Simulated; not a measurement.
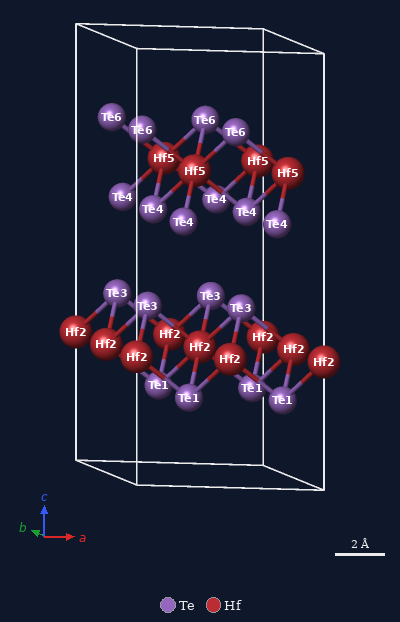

Figure 1. The structure as given in the input (ball-and-stick view of the 2 × 2 repeat of the cell, with the vacuum cut short, seen slightly off an axis; atoms are numbered from 1 in the order of the input). Near neighbours in the crystal (not all of them lie inside the picture): Te has 3 Hf at 2.88 Å; Hf has 6 Te at 2.88 Å.

**HfTe₂: single-point calculation**

System: HfTe₂ (slab, 6 atoms in the cell).
Method: DFT PBE+D3(BJ), scalar-relativistic, plane waves, PAW, PAW set soft_1, no spin polarisation.

The structure derives from a Materials Project entry. Figures and captions count atoms from 1; the log counts them from 0 in places.

## What the program printed
```
Engine: dft, x86_64-unknown-linux-gnu
Pseudopotentials: kind: paw
Pseudopotential: Te, paw, valence charge 16, recommended cutoff 420 eV (normal), [file]
Pseudopotential: Hf, paw, valence charge 26, recommended cutoff 420 eV (normal), [file]
Functional definition: PBE
  parameter kappa = 0.804
  parameter beta = 0.06672455060314922
  exchange = pbe_x(kappa = kappa, mu = beta*pi^2/3)
  correlation = pbe_c(beta = beta)
Crystal: 6 atoms, lattice volume = 325.656 Å³
Basis set: ecut = 420 eV, 6455 PW (Γ), exchange–correlation on 54×54×360 points (8 copies of the dense FFT grid, shifted against one another)
Bands: 70, of which v1, the nominal top of the filled ones, is band 58 counted from 1 (57 counted from 0)
Symmetry: 2 space group operations
k-points: 25 of 81 (time reversal used)
Non-local potential: Te, projectors of the file, l = 0: 2, l = 1: 2, l = 2: 2, l = 3: 1
Non-local potential: Hf, projectors of the file, l = 0: 3, l = 1: 2, l = 2: 2, l = 3: 3
PAW form: soft (Blöchl's): semilocal exchange-correlation on the pseudo side does not see the compensation charge
PAW one-centre angular grid: Te, 590 points (default); XC on 64 Gauss nodes
PAW one-centre angular grid: Hf, 590 points (default); XC on 64 Gauss nodes
Initial density: superposition of atomic densities (neutral atoms: chi_scale 0, normalization atom)
Initial wavefunctions: pseudopotential atomic-orbital guess
Functional: x = pbe(κ = 0.804, μ = 0.2195149727645171), c = pbe(β = 0.06672455060314922)
iter 1 solved again at ethr=1.82e-3 eV; its pass at ethr=3.10e-3 eV (dr2=2.11e0 eV) is discarded
SCF iter   1: F=—  HF=-59372.092909 eV  |F-HF|=—  |Δ(HF+E_count)|=         —  Δρ=2.13e-2  dr2=2.11e0  ethr=1.82e-3  p=0.000 e·Å  D=1.46e-7 V/Å  ΔV_dip=-0.00 eV  dr2_dipole=1.49e-13  V_vac-E_F(+/−)=5.57/5.57 eV  ⟨swp⟩=1.1  Hψ=9008  notcnv=0
efield: sawtooth ramp at fractional position 0.8854 (placed from the atoms, in the widest stretch of the axis that holds none; the zero of the levels goes with the place), width 0.0400; the density the first Hamiltonian is built on has a dipole p = 0.000 e·Å; the dipole correction subtracts the counter field D = 1.46e-7 V/Å, which shifts the + side's vacuum level by -0.00 eV against the − side's; the planar-averaged density in the ramp window peaks in size at 6.2e-6 e/Å³
preconditioner: auto → LDOS  [metal: Δε(μ)=0.038 eV  Ē_g=11.155 eV  σ=0.100 eV  W_gap=0.21  n_scr=84 (ndim 8)  ℏωp=15.9 eV  f_vac=0.433  D(μ)=1.19/eV (n_scr^D=6)  β→1.0]
SCF iter   2: F=—  HF=-59372.100271 eV  |F-HF|=—  |Δ(HF+E_count)|=   7.36e-3  Δρ=1.55e-2  dr2=1.32e0  ethr=1.82e-3  p=0.000 e·Å  D=7.38e-5 V/Å  ΔV_dip=-0.00 eV  dr2_dipole=2.40e-6  V_vac-E_F(+/−)=4.12/4.13 eV  ⟨swp⟩=3.8  Hψ=4783  notcnv=0  defer=70
SCF iter   3: F=—  HF=-59371.647006 eV  |F-HF|=—  |Δ(HF+E_count)|=   4.53e-1  Δρ=4.52e-3  dr2=8.74e-2  ethr=1.14e-3  p=-0.000 e·Å  D=-4.80e-5 V/Å  ΔV_dip=0.00 eV  dr2_dipole=6.34e-7  V_vac-E_F(+/−)=4.84/4.84 eV  ⟨swp⟩=3.3  Hψ=3590  notcnv=0  defer=106
SCF iter   4: F=—  HF=-59371.609048 eV  |F-HF|=—  |Δ(HF+E_count)|=   3.80e-2  Δρ=1.60e-3  dr2=1.20e-2  ethr=7.53e-5  p=-0.000 e·Å  D=-3.06e-6 V/Å  ΔV_dip=0.00 eV  dr2_dipole=1.07e-8  V_vac-E_F(+/−)=4.81/4.81 eV  ⟨swp⟩=2.0  Hψ=3351  notcnv=0  defer=138
SCF iter   5: F=—  HF=-59371.605935 eV  |F-HF|=—  |Δ(HF+E_count)|=   3.11e-3  Δρ=4.33e-4  dr2=6.10e-4  ethr=1.04e-5  p=0.000 e·Å  D=4.91e-6 V/Å  ΔV_dip=-0.00 eV  dr2_dipole=3.77e-9  V_vac-E_F(+/−)=4.74/4.74 eV  ⟨swp⟩=2.0  Hψ=2811  notcnv=0  defer=138
SCF iter   6: F=—  HF=-59371.606161 eV  |F-HF|=—  |Δ(HF+E_count)|=   2.26e-4  Δρ=1.27e-4  dr2=3.22e-5  ethr=5.26e-7  p=-0.000 e·Å  D=-5.91e-6 V/Å  ΔV_dip=0.00 eV  dr2_dipole=2.00e-11  V_vac-E_F(+/−)=4.75/4.75 eV  ⟨swp⟩=2.2  Hψ=2207  notcnv=0  defer=138
SCF iter   7: F=—  HF=-59371.606224 eV  |F-HF|=—  |Δ(HF+E_count)|=   6.31e-5  Δρ=3.96e-5  dr2=2.71e-6  ethr=2.78e-8  p=0.000 e·Å  D=3.09e-6 V/Å  ΔV_dip=-0.00 eV  dr2_dipole=2.39e-9  V_vac-E_F(+/−)=4.75/4.75 eV  ⟨swp⟩=2.1  Hψ=2710  notcnv=0  defer=138
SCF iter   8: F=—  HF=-59371.606230 eV  |F-HF|=—  |Δ(HF+E_count)|=   5.28e-6  Δρ=6.21e-6  dr2=1.91e-7  ethr=2.33e-9  p=-0.000 e·Å  D=-3.56e-6 V/Å  ΔV_dip=0.00 eV  dr2_dipole=1.59e-11  V_vac-E_F(+/−)=4.75/4.75 eV  ⟨swp⟩=2.0  Hψ=2422  notcnv=0  defer=138
SCF iter   9: F=-59371.606230 eV  HF=-59371.606230 eV  |F-HF|=1.45e-8  |Δ(HF+E_count)|=   9.54e-8  Δρ=1.90e-6  dr2=1.11e-8  ethr=8.62e-11  p=0.000 e·Å  D=1.27e-6 V/Å  ΔV_dip=-0.00 eV  dr2_dipole=3.39e-12  V_vac-E_F(+/−)=4.75/4.75 eV  ⟨swp⟩=13.5  Hψ=9699  notcnv=0
SCF 1 converged in 9 iterations: F = -59371.606230 eV  dr2 = 1.11e-8
  greatest PAW one-centre occupation: 0.998 electrons in one spin orbital (limit 2), on the Hf atom at site 4 (counted from 0), in its partial waves of l = 0
```

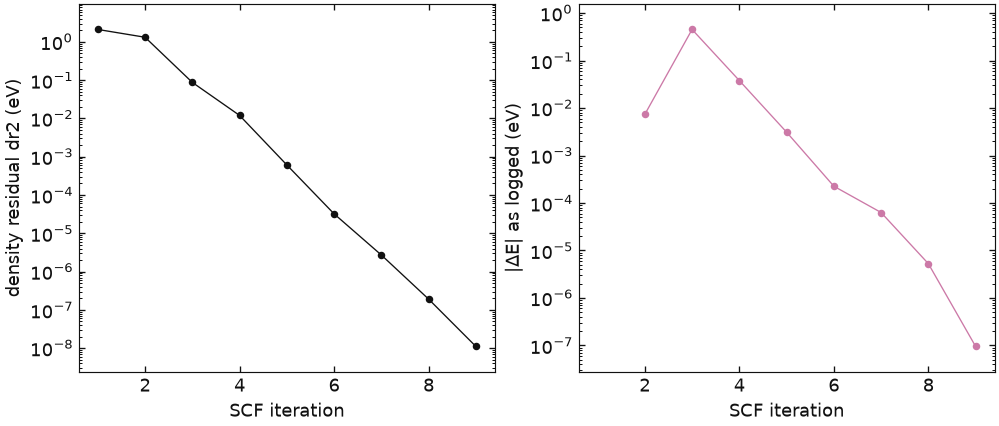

Figure 2. Convergence of the self-consistent field: density residual dr2 and size of the energy change against the SCF iteration. The residual falls at every step.

```
SCF converged after 9 iterations
Free energy (F): -59371.606230 eV
Harris-Foulkes:  -59371.606230 eV  (|F-HF|=1.45e-8)
Internal energy: -59371.592659 eV  (E = F + TS)
E sigma→0 (E₀):  -59371.599445 eV
Entropy (-TS):   -0.013570 eV (-2.262 meV/atom)
Fermi energy:    3.882173 eV
Dipole field:    D = 0.000003 V/Å  (p = 0.000006 e·Å, saw-weighted, corrected)
Work function:   Φ+ = 4.7473 eV   Φ− = 4.7474 eV
Levels:          The Fermi level and band energies are counted from a zero that moves with the ramp; work functions are not
--- Per-component energies (eV) ---
  E_band       = -2135.939942
  E_kinetic    = 1500.214633
  E_local      = -100002.006664  (includes V_loc(G=0)·N_el)
  E_nonlocal   = 386.246752
  E_hartree    = 49300.919125
  E_xc         = -1019.784512
  E_vxc        = -913.396632  (∫ρ·V_xc dr)
  E_paw        = -34083.936263  (= ΣΔE_a)
  E_vpaw       = -1708.844506  (= ΣTr[D̂ρ^β])
  E_aug_tail   = 0.000522  (compensation charges beyond the density's cutoff)
  E_efield     = 0.000000  (sawtooth field / dipole correction)
  E_vefield    = 0.000000  (∫n·V_field dr)
  E_ewald      = 24548.854437
  E_disp       = -2.100689  (pairwise vdW)
  E_smearing   = -0.013570  (= −TS)
  E_closure    = 0.000000  (closes the sum)
  Σ components = -59371.606230   (vs F -59371.606230, Δ=0.00e0)
--- Forces (eV/Å), atoms counted from 1 ---
  atom   1  Te     0.00000000    -0.00303785     0.02129872
  atom   2  Hf     0.00000000    -0.00709622     0.06120945
  atom   3  Te     0.00000000    -0.02665745     0.02377487
  atom   4  Te     0.00000000     0.02665716    -0.02378289
  atom   5  Hf     0.00000000     0.00709620    -0.06121361
  atom   6  Te     0.00000000     0.00303860    -0.02127955
  max |Σ_I F_I| component: 7.00e-6 eV/Å
--- Band table (eV; the first three rows and the last of 25) ---
  k-point 0: bands = ["-58.9342", "-58.9341", "-32.4726", "-32.4726", "-32.4705", "-32.4704", "-32.4538", "-32.4535", "-32.4519", "-32.4516", "-32.4444", "-32.4432", "-32.4384", "-32.4384", "-32.4381", "-32.4381", "-32.4165", "-32.4165", "-32.4161", "-32.4161", "-32.4048", "-32.4048", "-27.5206", "-27.5206", "-27.5145", "-27.5145", "-27.5120", "-27.5119", "-8.9022", "-8.9019", "-8.8773", "-8.8771", "-8.8769", "-8.8768", "-8.8623", "-8.8622", "-8.8620", "-8.8619", "-8.8576", "-8.8575", "-8.8572", "-8.8572", "-8.1665", "-8.0970", "-7.1896", "-7.0824", "-0.9200", "-0.5114", "1.9697", "1.9912", "1.9979", "2.0031", "2.0097", "2.8078", "4.3882", "4.3998", "4.4154", "4.4326", "4.7426", "4.9183", "4.9207", "4.9219", "4.9220", "5.0802", "7.8016", "8.0863", "8.0872", "8.0954", "8.1140", "8.1389"]
  k-point 1: bands = ["-58.9339", "-58.9339", "-32.4726", "-32.4726", "-32.4699", "-32.4698", "-32.4538", "-32.4534", "-32.4520", "-32.4518", "-32.4441", "-32.4428", "-32.4382", "-32.4382", "-32.4378", "-32.4378", "-32.4167", "-32.4167", "-32.4161", "-32.4161", "-32.4044", "-32.4044", "-27.5219", "-27.5219", "-27.5177", "-27.5177", "-27.5167", "-27.5166", "-8.9004", "-8.9002", "-8.8781", "-8.8780", "-8.8757", "-8.8754", "-8.8635", "-8.8634", "-8.8620", "-8.8620", "-8.8596", "-8.8595", "-8.8574", "-8.8574", "-8.0315", "-7.9618", "-7.1369", "-7.0345", "-0.7617", "-0.3600", "1.3108", "1.5236", "2.0232", "2.0396", "2.4833", "3.0411", "3.1593", "3.2104", "3.8087", "3.8482", "4.7167", "4.8391", "5.3694", "5.4791", "5.5047", "5.6654", "7.3794", "7.5135", "7.9489", "8.0374", "8.1838", "8.4250"]
  k-point 2: bands = ["-58.9334", "-58.9333", "-32.4728", "-32.4728", "-32.4685", "-32.4685", "-32.4536", "-32.4532", "-32.4525", "-32.4523", "-32.4432", "-32.4419", "-32.4383", "-32.4383", "-32.4362", "-32.4362", "-32.4173", "-32.4173", "-32.4161", "-32.4161", "-32.4035", "-32.4035", "-27.5470", "-27.5469", "-27.5220", "-27.5220", "-27.5103", "-27.5103", "-8.8964", "-8.8962", "-8.8813", "-8.8812", "-8.8730", "-8.8728", "-8.8657", "-8.8655", "-8.8624", "-8.8623", "-8.8616", "-8.8615", "-8.8566", "-8.8566", "-7.6623", "-7.5923", "-6.9933", "-6.9053", "-0.3442", "-0.0011", "0.6747", "0.8590", "1.5638", "1.5949", "2.0428", "2.0697", "2.6352", "2.9792", "3.2357", "3.2818", "4.3684", "4.4436", "5.7465", "5.9923", "6.0315", "6.1014", "7.1107", "7.4235", "7.8941", "8.0122", "8.7650", "9.0018"]
  k-point 24: bands = ["-58.9324", "-58.9324", "-32.4704", "-32.4704", "-32.4694", "-32.4694", "-32.4550", "-32.4547", "-32.4513", "-32.4510", "-32.4417", "-32.4404", "-32.4377", "-32.4377", "-32.4345", "-32.4345", "-32.4176", "-32.4176", "-32.4165", "-32.4165", "-32.4021", "-32.4020", "-27.5788", "-27.5788", "-27.5397", "-27.5397", "-27.4981", "-27.4981", "-8.8909", "-8.8908", "-8.8865", "-8.8865", "-8.8708", "-8.8705", "-8.8648", "-8.8647", "-8.8644", "-8.8643", "-8.8617", "-8.8616", "-8.8558", "-8.8557", "-6.9414", "-6.8608", "-6.7186", "-6.6552", "-0.2482", "-0.1845", "0.1749", "0.3239", "0.8980", "1.2834", "1.3860", "1.4238", "1.6363", "1.6519", "2.1691", "2.5176", "5.1806", "5.2958", "5.4397", "5.6666", "6.6018", "6.6298", "7.0119", "7.1408", "8.4430", "8.6330", "8.8847", "9.3143"]
```

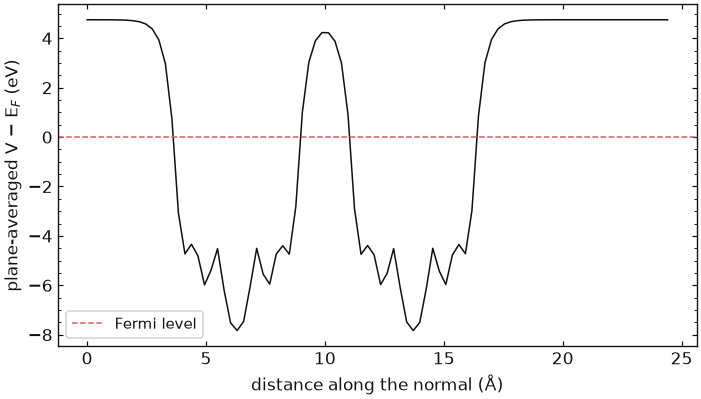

Figure 3. Plane average of the electrostatic potential energy of an electron across the cell, from the Fermi level. The vacuum level lies 4.75 eV above the Fermi level.

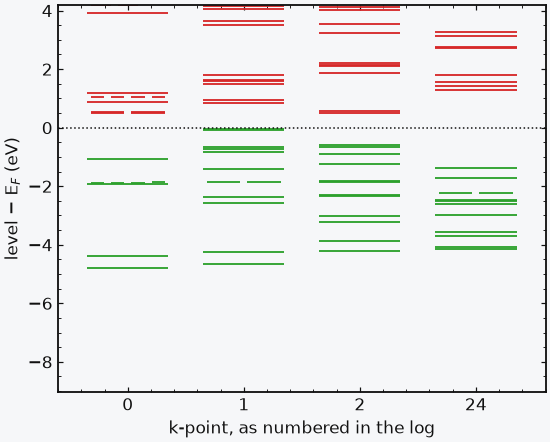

Figure 4. Kohn–Sham levels near the Fermi level (dotted) at the few k-points that the log prints; levels within 0.02 eV of each other stand side by side. The system is metallic on the full mesh.

The run was set up as follows.

## Input file
```yaml
crystal:
  lattice:
    - [3.9029809492, 0.0, 0.0]
    - [-1.9514904746, 3.3800806525, 0.0]
    - [0.0, 0.0, 24.6851091121]
  atoms:
    - { symbol: Te, position: [0.6666666667, 0.3333333333, 0.1822961357] }
    - { symbol: Hf, position: [0.0, 0.0, 0.2550637815] }
    - { symbol: Te, position: [0.3333333333, 0.6666666667, 0.3278314274] }
    - { symbol: Te, position: [0.5, 1.0, 0.482985694] }
    - { symbol: Hf, position: [-0.1666666667, 0.6666666667, 0.5557533399] }
    - { symbol: Te, position: [0.1666666667, 1.3333333333, 0.6285209857] }
basis:
  ecutwfc: 420
kpoints:
  mp_grid: { grid: [9, 9, 1] }
hamiltonian:
  xc: pbe
  pseudopotentials: { kind: paw, paw: { folder: soft_1 } }
  dispersion: d3bj
scf:
  occupations: { method: gaussian, width: 0.1 }
output:
  forces: true
  eigenvalues: true
efield:
  axis: 3
  dipole_correction: true
  ramp_width: 0.04
```

Command:
```bash
dft run input.yaml --threads 2 --pin off --max-ram 6144MiB --backend cpu --events-out ev --progress --plain --runs-dir out
```

## Key numbers

| quantity | value |
| --- | --- |
| outcome | converged |
| electrons treated | 116 |
| free energy | −59371.6062 eV |
| work function, top face | 4.75 eV |
| work function, bottom face | 4.75 eV |
| Fermi energy | 3.882 eV |
| gap on the k-point mesh | none (metallic) |
| work function (upper face) | 4.75 eV |
| largest force (length of the vector) | 0.062 eV/Å |
| hardware | 2 threads of Intel Xeon @ 2.90GHz (Ice Lake), 64 GiB of memory available, shared host |
| wall time | 30 s (CPU time 58 s) |
| peak memory | 0.87 GiB |

## Remarks

Spin–orbit coupling is left out, which matters for Hf.
